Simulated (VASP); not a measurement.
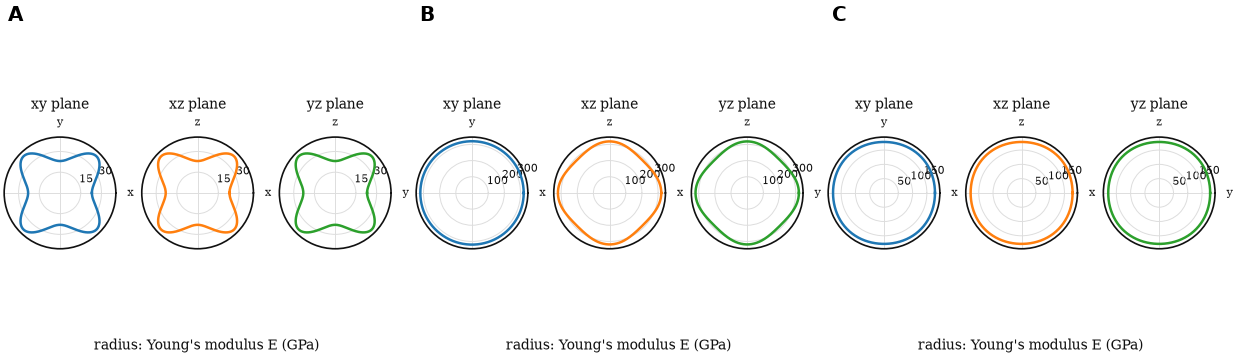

Each panel shows the Young's modulus as a function of direction in the xy, xz and yz planes for one of these solids: AlN, P6_3mc (No. 186), 10.6 Å³/atom; CaO, Fm-3m (No. 225), 14.2 Å³/atom; CdTe, F-43m (No. 216), 36.4 Å³/atom.

Computed with VASP 6.6.1: plane-wave DFT, no spin polarisation; elastic constants in Voigt order on the axes of the given cell. Level: PBE.

Question: Match the panels to the solids.

Answer: A is CdTe (E along x, y, z: 23.1, 23.1, 23.1 GPa); B is AlN (E along x, y, z: 320, 320, 319 GPa); C is CaO (E along x, y, z: 178, 178, 178 GPa).

Time and hardware: 3 timed runs behind this needed 7.2 to 16 min of wall time each, on 1 to 4 MPI ranks of Intel Xeon Platinum 8488C (Sapphire Rapids) or Intel Xeon Platinum 8559C (Emerald Rapids). Shared hosts.
